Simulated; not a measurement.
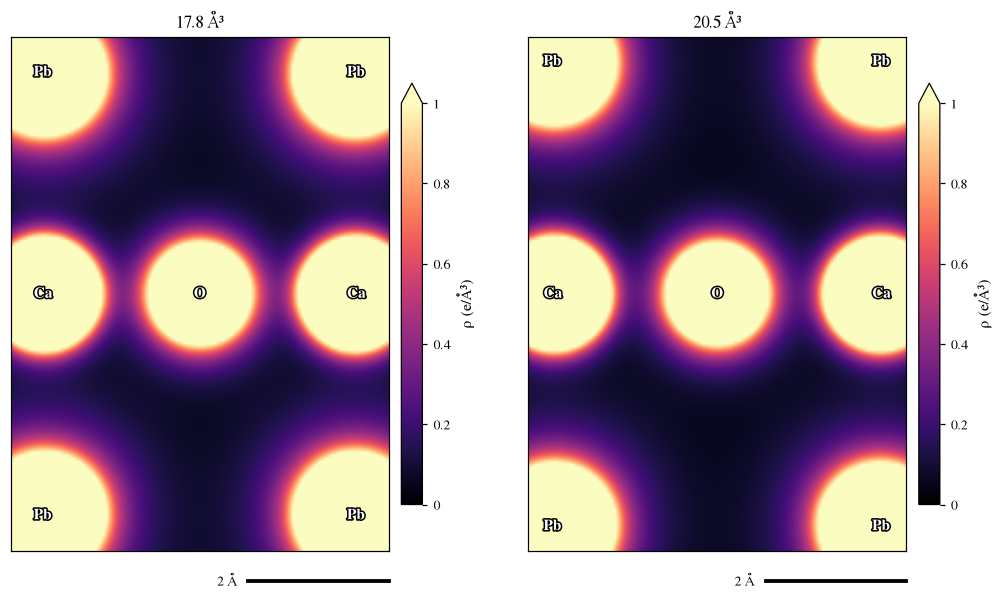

Ca$_{3}$PbO. The valence pseudo-density of cells scaled evenly to different volumes (given per atom above each panel), on the (011) plane of each (indices in the axes of the cell below), at one length scale and on one colour scale.

These are results of an electronic-structure code, Kohn-Sham DFT of a periodic cell, PBEsol, built-in PAW, not measurements.

The density is the valence pseudo-density of a PAW calculation; it isn't the true density close to the nuclei.

The largest cell:

```
CELL_PARAMETERS angstrom
4.68100 0.00000 0.00000
0.00000 4.68100 0.00000
0.00000 0.00000 4.68100
ATOMIC_POSITIONS crystal
Pb 0.00000 0.00000 0.00000
Ca 0.50000 0.50000 0.00000
Ca 0.50000 0.00000 0.50000
Ca 0.00000 0.50000 0.50000
O 0.50000 0.50000 0.50000
```

| volume (Å³/atom) | Ca–O contact in the plane (Å) | ρ at its midpoint (e/Å³) | pressure (GPa) | 
| --- | --- | --- | --- |
| 17.77 | 2.231 | 0.372 | 20.0 | 
| 19.37 | 2.296 | ? | ? | 
| 20.51 | 2.340 | 0.294 | 5.0 | 

Question: What values belong in the row with question marks?

Answer: Over the known rows ln ρ falls by 2.16 per Å of Ca–O distance (the line through the two), which gives 0.323 e/Å³ at 2.296 Å; the calculation gives 0.319 e/Å³. For the pressure, a straight line in volume between the neighbouring rows gives 11.2 GPa; the calculation gives 10.0, lower because pressure rises ever faster on compression.

Cost: 3 timed runs behind this (PBEsol cell relaxation; inputs of 5 atoms) took 17 to 19 s of wall time each, on 2 threads of Arm Neoverse V2. Launch command: `dft run input.yaml --threads 2 --pin off --max-ram 5632MiB --backend cpu --events-out ev --progress --plain --runs-dir out`. The hosts were shared, and the program was a development build.
